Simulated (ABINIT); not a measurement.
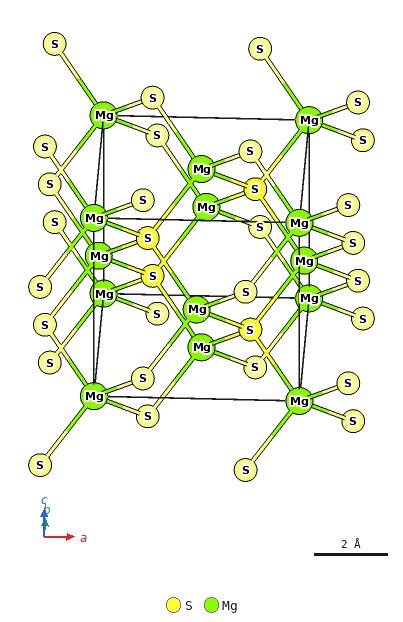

**Figure 1.** The input geometry (ball-and-stick view of the cell 4 times as large as that of the calculation, set on its symmetry axes, seen at an oblique angle; neighbours outside the cell are drawn fainter). An atom can appear more than once, as a periodic image. Near neighbours in the periodic cell (some may lie outside the picture): S has 4 Mg at 2.45 Å; Mg has 4 S at 2.45 Å.

## Run report: MgS, single-point calculation

The run: single-point calculation of MgS (F-43m, 2 atoms in the cell). Method and program: Kohn-Sham DFT of a periodic cell, HSE06, SPMS NC PBE v1.0, no spin polarisation (ABINIT 10.8.3).

The structure derives from a Materials Project entry.

Input:
```
pp_dirpath "./"
pseudos "16_S_6_1.8_1.9_pbe_n_v1.0.psp8, 12_Mg_10_1.9_2.0_pbe_v1.0.psp8"

acell 4.006636794 4.006636794 4.006636794 Angstrom
rprim
     0.0000000000     0.7071067812     0.7071067812
     0.7071067812     0.0000000000     0.7071067812
     0.7071067812     0.7071067812     0.0000000000
ntypat 2
znucl 16 12
natom 2
typat 1 2
xred
     0.2500000000     0.2500000000     0.2500000000
     0.0000000000     0.0000000000     0.0000000000

ecut 707.496042 eV

kptopt 1
ngkpt 6 6 6
nshiftk 1
shiftk 0.0 0.0 0.0

ixc -428

nband 10
occopt 1

nstep 60
diemac 6.0
toldfe 1.0e-7

iomode 3
prtwf 0
prtden 0
prteig 0
prtebands 0
prtvol 2
```

Hardware: 8 threads of Arm Neoverse V2, 24 GiB of memory available, shared host.

Run as:
```bash
mpirun --bind-to none -np 8 abinit run.abi > log 2>&1
```

The program's output:
```
.Version 10.8.3 of ABINIT
 Symmetries : space group F-4 3 m (#216); Bravais cF (face-center cubic)
================================================================================
 Values of the parameters that define the memory need of the present run
     intxc =       0    ionmov =       0      iscf =       7    lmnmax =       6
     lnmax =       6     mgfft =      36  mpssoang =       3    mqgrid =    3001
     natom =       2  nloc_mem =       1    nspden =       1   nspinor =       1
    nsppol =       1      nsym =      24    n1xccc =    2501    ntypat =       2
    occopt =       1   xclevel =       2
       mpw =        1964          nfft =       46656          nkpt =          16
================================================================================
================================================================================

--------------------------------------------------------------------------------
------------- Echo of variables that govern the present computation ------------
--------------------------------------------------------------------------------
 -outvars: echo values of preprocessed input variables --------
            acell      7.5714462266E+00  7.5714462266E+00  7.5714462266E+00 Bohr
              amu      3.20660000E+01  2.43050000E+01
           diemac      6.00000000E+00
             ecut      2.60000000E+01 Hartree
              ixc        -428
         kptrlatt        6    0    0      0    6    0      0    0    6
          kptrlen      4.54286774E+01
            natom           2
            nband          10
          nbandhf           8
            ngfft          36      36      36
             nkpt          16
           nkpthf         216
            nstep          60
             nsym          24
           ntypat           2
           prtden           0
        prtebands           0
           prteig           0
           prtvol           2
            prtwf           0
            rprim      0.0000000000E+00  7.0710678120E-01  7.0710678120E-01
                       7.0710678120E-01  0.0000000000E+00  7.0710678120E-01
                       7.0710678120E-01  7.0710678120E-01  0.0000000000E+00
          spgroup         216
           toldfe      1.00000000E-07 Hartree
            typat      1  2
          usefock           1
           xangst      1.4165600234E+00  1.4165600234E+00  1.4165600234E+00
                       0.0000000000E+00  0.0000000000E+00  0.0000000000E+00
            xcart      2.6769104852E+00  2.6769104852E+00  2.6769104852E+00
                       0.0000000000E+00  0.0000000000E+00  0.0000000000E+00
             xred      2.5000000000E-01  2.5000000000E-01  2.5000000000E-01
                       0.0000000000E+00  0.0000000000E+00  0.0000000000E+00
            znucl       16.00000   12.00000

================================================================================

 chkinp: Checking input parameters for consistency.

================================================================================
== DATASET  1 ==================================================================

--- !DatasetInfo
iteration_state: {dtset: 1, }
dimensions: {natom: 2, nkpt: 16, mband: 10, nsppol: 1, nspinor: 1, nspden: 1, mpw: 1964, }
cutoff_energies: {ecut:  26.0, pawecutdg:  -1.0, }
electrons: {nelect:   1.60000000E+01, charge:   0.00000000E+00, occopt:   1.00000000E+00, tsmear:   1.00000000E-02, }
meta: {optdriver: 0, ionmov: 0, optcell: 0, iscf: 7, paral_kgb: 0, }
...

 Real(R)+Recip(G) space primitive vectors, cartesian coordinates (Bohr,Bohr^-1):
 R(1)=  0.0000000  5.3538210  5.3538210  G(1)= -0.0933912  0.0933912  0.0933912
 R(2)=  5.3538210  0.0000000  5.3538210  G(2)=  0.0933912 -0.0933912  0.0933912
 R(3)=  5.3538210  5.3538210  0.0000000  G(3)=  0.0933912  0.0933912 -0.0933912
 Unit cell volume ucvol=  3.0691741E+02 bohr^3
 Angles (23,13,12)=  6.00000000E+01  6.00000000E+01  6.00000000E+01 degrees

 getcut: wavevector=  0.0000  0.0000  0.0000  ngfft=  36  36  36
         ecut(hartree)=     26.000   => boxcut(ratio)=   2.07144

--- Pseudopotential description ------------------------------------------------
- pspini: atom type   1  psp file is ./16_S_6_1.8_1.9_pbe_n_v1.0.psp8
    8   11    2    4       600   0.00000      pspcod,pspxc,lmax,lloc,mmax,r2well
    5.99000000000000    6.00000000000000    0.00000000000000   rchrg,fchrg,qchrg
     nproj     2     2     2
     extension_switch     1

- pspini: atom type   2  psp file is ./12_Mg_10_1.9_2.0_pbe_v1.0.psp8
    8   11    1    4       400   0.00000      pspcod,pspxc,lmax,lloc,mmax,r2well
    3.99000000000000    0.00000000000000    0.00000000000000   rchrg,fchrg,qchrg
     nproj     2     2
     extension_switch     1

   2.29840839E+02                                ecore*ucvol(ha*bohr**3)
--------------------------------------------------------------------------------

================================================================================

--- !BeginCycle
iteration_state: {dtset: 1, }
solver: {iscf: 7, nstep: 60, nline: 4, wfoptalg: 0, }
tolerances: {toldfe: 1.00E-07, }
...

     iter   Etot(hartree)      deltaE(h)  residm     vres2
 ETOT  1  -65.342277302492    -6.534E+01 4.478E-02 3.458E+01
 ETOT  2  -67.158524040917    -1.816E+00 5.190E-04 3.076E+01
 ETOT  3  -67.166768344250    -8.244E-03 9.084E-04 5.709E+00
 ETOT  4  -67.168258302020    -1.490E-03 1.497E-03 1.681E-01
 ETOT  5  -67.168433904170    -1.756E-04 3.645E-04 1.310E-02
 ETOT  6  -67.168435393715    -1.490E-06 1.472E-04 6.694E-03
 ETOT  7  -67.168436890229    -1.497E-06 5.286E-05 6.815E-04
 ETOT  8  -67.168437164027    -2.738E-07 2.729E-05 4.657E-05
 ETOT  9  -67.168437178135    -1.411E-08 1.080E-05 4.760E-07
 ETOT 10  -67.168437179471    -1.336E-09 4.863E-06 4.495E-06

 At SCF step   10, etot is converged :
  for the second time, diff in etot=  1.336E-09 < toldfe=  1.000E-07

 Cartesian components of stress tensor (hartree/bohr^3)
  sigma(1 1)= -1.65424344E-06  sigma(3 2)=  0.00000000E+00
  sigma(2 2)= -1.65424344E-06  sigma(3 1)=  0.00000000E+00
  sigma(3 3)= -1.65424344E-06  sigma(2 1)=  0.00000000E+00

--- !ResultsGS
iteration_state: {dtset: 1, }
comment   : Summary of ground state results
lattice_vectors:
- [  0.0000000,   5.3538210,   5.3538210, ]
- [  5.3538210,   0.0000000,   5.3538210, ]
- [  5.3538210,   5.3538210,   0.0000000, ]
lattice_lengths: [   7.57145,    7.57145,    7.57145, ]
lattice_angles: [ 60.000,  60.000,  60.000, ] # degrees, (23, 13, 12)
lattice_volume:   3.0691741E+02
convergence: {deltae: -1.336E-09, res2:  4.495E-06, residm:  4.863E-06, diffor: null, }
etotal    :  -6.71684372E+01
entropy   :   0.00000000E+00
fermie    :   4.67077857E-02
cartesian_stress_tensor: # hartree/bohr^3
- [ -1.65424344E-06,   0.00000000E+00,   0.00000000E+00, ]
- [  0.00000000E+00,  -1.65424344E-06,   0.00000000E+00, ]
- [  0.00000000E+00,   0.00000000E+00,  -1.65424344E-06, ]
pressure_GPa:   4.8670E-02
xred      :
- [  2.5000E-01,   2.5000E-01,   2.5000E-01,  S]
- [  0.0000E+00,   0.0000E+00,   0.0000E+00, Mg]
cartesian_forces: # hartree/bohr
- [ -0.00000000E+00,  -0.00000000E+00,  -0.00000000E+00, ]
- [ -0.00000000E+00,  -0.00000000E+00,  -0.00000000E+00, ]
force_length_stats: {min:   0.00000000E+00, max:   0.00000000E+00, mean:   0.00000000E+00, }
...

 Integrated electronic density in atomic spheres:
 ------------------------------------------------
 Atom  Sphere_radius  Integrated_density
    1        2.00000          3.98401976
    2        2.00000          8.29665154
================================================================================

 ----iterations are completed or convergence reached----

 Mean square residual over all n,k,spin=   47.645E-09; max=  48.635E-07
   0.0000  0.0000  0.0000    1  3.09497E-11 kpt; spin; max resid(k); each band:
  8.16E-13 2.62E-13 6.86E-13 1.50E-13 3.05E-11 2.80E-13 3.04E-13 7.04E-13
  3.09E-11 3.74E-12
   0.1667  0.0000  0.0000    1  4.86349E-06 kpt; spin; max resid(k); each band:
  1.08E-12 8.34E-13 7.53E-14 7.88E-14 2.77E-11 1.16E-11 4.09E-13 4.26E-13
  2.99E-11 4.86E-06
   0.3333  0.0000  0.0000    1  5.87613E-07 kpt; spin; max resid(k); each band:
  9.67E-13 3.77E-13 6.91E-13 1.66E-13 1.81E-11 3.68E-12 8.20E-13 8.57E-13
  1.85E-11 5.88E-07
   0.5000  0.0000  0.0000    1  2.49269E-10 kpt; spin; max resid(k); each band:
  1.10E-12 4.52E-13 5.52E-13 2.85E-13 1.33E-11 8.91E-13 6.60E-13 6.96E-13
  1.42E-11 2.49E-10
   0.1667  0.1667  0.0000    1  7.89555E-11 kpt; spin; max resid(k); each band:
  1.14E-12 7.69E-13 1.21E-13 1.18E-13 2.59E-11 1.05E-11 4.14E-13 6.22E-13
  2.94E-11 7.90E-11
   0.3333  0.1667  0.0000    1  8.07301E-08 kpt; spin; max resid(k); each band:
  1.24E-12 6.47E-13 1.68E-13 2.31E-13 1.65E-11 1.05E-11 4.57E-12 6.62E-13
  1.92E-11 8.07E-08
   0.5000  0.1667  0.0000    1  2.67511E-11 kpt; spin; max resid(k); each band:
  1.09E-12 4.01E-13 4.35E-13 1.77E-13 1.12E-11 4.66E-12 7.64E-12 6.18E-13
  1.15E-11 2.68E-11
  -0.3333  0.1667  0.0000    1  3.43086E-11 kpt; spin; max resid(k); each band:
  1.02E-12 4.06E-13 5.81E-13 1.42E-13 1.37E-11 7.33E-12 5.74E-12 5.15E-13
  1.71E-11 3.43E-11
  -0.1667  0.1667  0.0000    1  1.41492E-06 kpt; spin; max resid(k); each band:
  1.26E-12 7.13E-13 2.37E-13 8.98E-14 2.31E-11 1.09E-11 6.04E-12 5.39E-13
  2.93E-11 1.41E-06
   0.3333  0.3333  0.0000    1  8.79506E-12 kpt; spin; max resid(k); each band:
  1.12E-12 6.78E-13 2.25E-13 2.24E-13 8.80E-12 4.86E-12 7.17E-13 7.41E-13
  8.28E-12 1.44E-12
   0.5000  0.3333  0.0000    1  6.48460E-12 kpt; spin; max resid(k); each band:
  1.14E-12 4.80E-13 2.85E-13 2.39E-13 4.57E-12 2.59E-12 6.03E-12 6.98E-13
  6.48E-12 5.74E-12
  -0.3333  0.3333  0.0000    1  6.76702E-11 kpt; spin; max resid(k); each band:
  1.04E-12 2.10E-13 5.28E-13 2.04E-13 5.69E-12 1.04E-11 6.79E-12 6.81E-13
  5.42E-12 6.77E-11
   0.5000  0.5000  0.0000    1  4.72965E-12 kpt; spin; max resid(k); each band:
  1.18E-12 6.01E-13 2.63E-13 2.63E-13 4.40E-12 1.67E-12 7.90E-13 8.17E-13
  4.73E-12 1.09E-12
   0.5000  0.3333  0.1667    1  6.75173E-07 kpt; spin; max resid(k); each band:
  1.26E-12 4.39E-13 2.32E-13 2.50E-13 6.19E-12 7.52E-12 6.50E-12 2.89E-12
  1.38E-11 6.75E-07
  -0.3333  0.3333  0.1667    1  5.89111E-11 kpt; spin; max resid(k); each band:
  9.83E-13 3.29E-13 5.55E-13 2.79E-13 7.04E-12 3.85E-12 6.44E-12 6.23E-12
  1.04E-11 5.89E-11
  -0.3333  0.5000  0.1667    1  9.49090E-12 kpt; spin; max resid(k); each band:
  1.14E-12 3.63E-13 3.23E-13 2.63E-13 2.37E-12 1.27E-12 5.86E-12 7.80E-12
  9.49E-12 8.84E-12
 reduced coordinates (array xred) for    2 atoms
       0.250000000000      0.250000000000      0.250000000000
       0.000000000000      0.000000000000      0.000000000000
 rms dE/dt=  0.0000E+00; max dE/dt=  0.0000E+00; dE/dt below (all hartree)
    1       0.000000000000      0.000000000000      0.000000000000
    2       0.000000000000      0.000000000000      0.000000000000

 cartesian coordinates (angstrom) at end:
    1      1.41656002342141     1.41656002342141     1.41656002342141
    2      0.00000000000000     0.00000000000000     0.00000000000000

 cartesian forces (hartree/bohr) at end:
    1     -0.00000000000000    -0.00000000000000    -0.00000000000000
    2     -0.00000000000000    -0.00000000000000    -0.00000000000000
 frms,max,avg= 0.0000000E+00 0.0000000E+00   0.000E+00  0.000E+00  0.000E+00 h/b

 cartesian forces (eV/Angstrom) at end:
    1     -0.00000000000000    -0.00000000000000    -0.00000000000000
    2     -0.00000000000000    -0.00000000000000    -0.00000000000000
 frms,max,avg= 0.0000000E+00 0.0000000E+00   0.000E+00  0.000E+00  0.000E+00 e/A
 length scales=  7.571446226645  7.571446226645  7.571446226645 bohr
              =  4.006636794000  4.006636794000  4.006636794000 angstroms
 Fermi (or HOMO) energy (hartree) =   0.04671   Average Vxc (hartree)=  -0.26532
 Eigenvalues (hartree) for nkpt=  16  k points:
 kpt#   1, nband= 10, wtk=  0.00463, kpt=  0.0000  0.0000  0.0000 (reduced coord)
  -2.84807   -1.52957   -1.52957   -1.52957   -0.40856    0.04671    0.04671    0.04671
   0.21090    0.38558
 kpt#   2, nband= 10, wtk=  0.03704, kpt=  0.1667  0.0000  0.0000 (reduced coord)
  -2.84807   -1.52961   -1.52958   -1.52958   -0.40240    0.00576    0.04319    0.04319
   0.24869    0.37502
 kpt#   3, nband= 10, wtk=  0.03704, kpt=  0.3333  0.0000  0.0000 (reduced coord)
  -2.84807   -1.52967   -1.52959   -1.52959   -0.38863   -0.05268    0.03673    0.03673
   0.27600    0.38301
 kpt#   4, nband= 10, wtk=  0.01852, kpt=  0.5000  0.0000  0.0000 (reduced coord)
  -2.84807   -1.52971   -1.52960   -1.52960   -0.38080   -0.07750    0.03375    0.03375
   0.27515    0.37146
 kpt#   5, nband= 10, wtk=  0.02778, kpt=  0.1667  0.1667  0.0000 (reduced coord)
  -2.84807   -1.52961   -1.52959   -1.52959   -0.40036    0.00699    0.03490    0.03490
   0.26075    0.35206
 kpt#   6, nband= 10, wtk=  0.11111, kpt=  0.3333  0.1667  0.0000 (reduced coord)
  -2.84807   -1.52966   -1.52961   -1.52960   -0.38904   -0.03599    0.02448    0.02654
   0.28744    0.34713
 kpt#   7, nband= 10, wtk=  0.11111, kpt=  0.5000  0.1667  0.0000 (reduced coord)
  -2.84807   -1.52969   -1.52962   -1.52961   -0.37874   -0.06675    0.01024    0.02582
   0.29588    0.33768
 kpt#   8, nband= 10, wtk=  0.11111, kpt= -0.3333  0.1667  0.0000 (reduced coord)
  -2.84807   -1.52968   -1.52962   -1.52960   -0.38135   -0.05918    0.00538    0.03322
   0.31080    0.33708
 kpt#   9, nband= 10, wtk=  0.05556, kpt= -0.1667  0.1667  0.0000 (reduced coord)
  -2.84807   -1.52964   -1.52960   -1.52959   -0.39361   -0.02382    0.01984    0.04219
   0.28988    0.36245
 kpt#  10, nband= 10, wtk=  0.02778, kpt=  0.3333  0.3333  0.0000 (reduced coord)
  -2.84807   -1.52967   -1.52962   -1.52962   -0.38212   -0.04435    0.01462    0.01462
   0.25391    0.31157
 kpt#  11, nband= 10, wtk=  0.11111, kpt=  0.5000  0.3333  0.0000 (reduced coord)
  -2.84807   -1.52969   -1.52964   -1.52962   -0.37426   -0.05670   -0.00730    0.01192
   0.25177    0.32382
 kpt#  12, nband= 10, wtk=  0.05556, kpt= -0.3333  0.3333  0.0000 (reduced coord)
  -2.84807   -1.52968   -1.52965   -1.52962   -0.37392   -0.04801   -0.03177    0.02044
   0.28001    0.36219
 kpt#  13, nband= 10, wtk=  0.01389, kpt=  0.5000  0.5000  0.0000 (reduced coord)
  -2.84807   -1.52970   -1.52964   -1.52964   -0.37182   -0.06503    0.00572    0.00572
   0.22425    0.29488
 kpt#  14, nband= 10, wtk=  0.11111, kpt=  0.5000  0.3333  0.1667 (reduced coord)
  -2.84807   -1.52968   -1.52963   -1.52961   -0.37923   -0.04952   -0.00492    0.01960
   0.29398    0.35162
 kpt#  15, nband= 10, wtk=  0.11111, kpt= -0.3333  0.3333  0.1667 (reduced coord)
  -2.84807   -1.52968   -1.52965   -1.52962   -0.37392   -0.05379   -0.01886    0.01173
   0.29664    0.34884
 kpt#  16, nband= 10, wtk=  0.05556, kpt= -0.3333  0.5000  0.1667 (reduced coord)
  -2.84807   -1.52969   -1.52965   -1.52963   -0.37155   -0.05254   -0.01481   -0.00243
   0.26603    0.34132
 Total charge density [el/Bohr^3]
)     Maximum=    2.3575E+00  at reduced coord.    0.0000    0.0556    0.9444
)Next maximum=    2.3575E+00  at reduced coord.    0.0556    0.0000    0.9444
)     Minimum=    1.6666E-03  at reduced coord.    0.7500    0.7500    0.7500
)Next minimum=    1.6937E-03  at reduced coord.    0.7500    0.7500    0.7222
   Integrated=    1.6000E+01

--- !EnergyTerms
iteration_state     : {dtset: 1, }
comment             : Components of total free energy in Hartree
kinetic             :  3.13573275098450E+01
hartree             :  2.20676844762803E+01
xc                  : -8.49046577936779E+00
Ewald energy        : -3.36102739738942E+01
psp_core            :  7.48868682819620E-01
local_psp           : -7.35409273544972E+01
non_local_psp+x     : -5.70065074065699E+00
total_energy        : -6.71684371794713E+01
...

--- !EnergyTermsDC
iteration_state     : {dtset: 1, }
comment             : '"Double-counting" decomposition of free energy'
band_energy         : -1.56764761940469E+01
Ewald energy        : -3.36102739738942E+01
psp_core            :  7.48868682819620E-01
xc_dc               : -1.86305917777448E+01
total_energy_dc     : -6.71684732628663E+01
...

 Cartesian components of stress tensor (hartree/bohr^3)
  sigma(1 1)= -1.65424344E-06  sigma(3 2)=  0.00000000E+00
  sigma(2 2)= -1.65424344E-06  sigma(3 1)=  0.00000000E+00
  sigma(3 3)= -1.65424344E-06  sigma(2 1)=  0.00000000E+00

-Cartesian components of stress tensor (GPa)         [Pressure=  4.8670E-02 GPa]
- sigma(1 1)= -4.86695223E-02  sigma(3 2)=  0.00000000E+00
- sigma(2 2)= -4.86695223E-02  sigma(3 1)=  0.00000000E+00
- sigma(3 3)= -4.86695223E-02  sigma(2 1)=  0.00000000E+00

== END DATASET(S) ==============================================================
================================================================================

 -outvars: echo values of variables after computation  --------
            acell      7.5714462266E+00  7.5714462266E+00  7.5714462266E+00 Bohr
           etotal     -6.7168437179E+01
            fcart     -0.0000000000E+00 -0.0000000000E+00 -0.0000000000E+00
                      -0.0000000000E+00 -0.0000000000E+00 -0.0000000000E+00
            rprim      0.0000000000E+00  7.0710678120E-01  7.0710678120E-01
                       7.0710678120E-01  0.0000000000E+00  7.0710678120E-01
                       7.0710678120E-01  7.0710678120E-01  0.0000000000E+00
           strten     -1.6542434389E-06 -1.6542434389E-06 -1.6542434389E-06
                       0.0000000000E+00  0.0000000000E+00  0.0000000000E+00
           xangst      1.4165600234E+00  1.4165600234E+00  1.4165600234E+00
                       0.0000000000E+00  0.0000000000E+00  0.0000000000E+00
             xred      2.5000000000E-01  2.5000000000E-01  2.5000000000E-01
                       0.0000000000E+00  0.0000000000E+00  0.0000000000E+00
 Calculation completed.
```

Results in brief:

- outcome: converged
- space group (tolerance 0.01 Å): F-43m (216)
- electrons treated: 16
- free energy: −1827.7463 eV
- Fermi energy: 1.271 eV
- gap on the k-point mesh: 4.47 eV
- pressure: 0.05 GPa
- largest force (length of the vector): under 0.001 eV/Å
- wall time: 19 min (CPU time 2.5 h)
- peak memory: 1.1 GiB

Remarks:

Points of doubt noted for this run: libxc hse convention.
